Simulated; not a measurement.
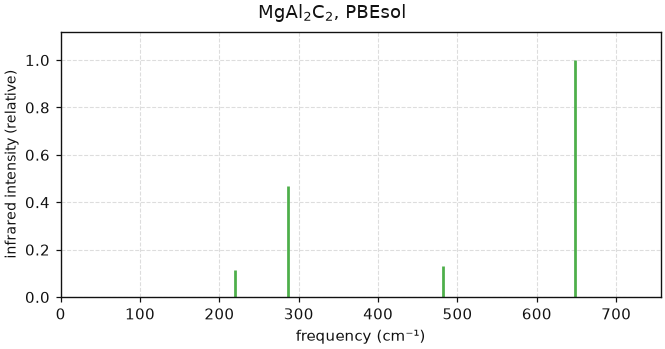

The figure shows the infrared spectrum of the zone-centre phonons for MgAl₂C₂, space group P-3m1 (No. 164). The spectrum is scaled to its strongest line. These are zero-field (TO) frequencies; inactive modes don't show.

Structure:
```
Mg Al C
1.0
     3.37566    0.00000    0.00000
    -1.68783    2.92341    0.00000
     0.00000    0.00000    5.77430
Mg Al C
1 2 2
Direct
  0.00000 0.00000 0.00000
  0.66667 0.33333 0.35000
  0.33333 0.66667 0.65000
  0.33333 0.66667 0.26931
  0.66667 0.33333 0.73069
```

Computed with an electronic-structure code: perturbation theory at the zone centre of a relaxed insulator, optical modes (intensities summed over a level), dielectric tensors and Born charges, a negative frequency is imaginary, spin-unpolarised plane waves. Level: PBEsol.

periodic directions 3; potentials PAW; wave cutoff 420 eV; k mesh 9×9×4.

Question: Which are the strongest infrared lines?

Answer: The strongest infrared line is at 648.1 cm⁻¹, followed by 286.5 (47 % of it), 482.1 (13 % of it) and 219.4 (11 % of it).

Caveats: response not fully shown to be converged on the k mesh.

Time and hardware: the PBEsol phonon run behind this needed 29 s on 4 threads of Intel Xeon Platinum 8488C (Sapphire Rapids), with a peak memory of 1.3 GiB. The command was `dft run input.yaml --threads 4 --pin off --max-ram 5529MiB --backend cpu --events-out ev --progress --plain --runs-dir out`. The host was shared, so the time is rough. The program was a development build.
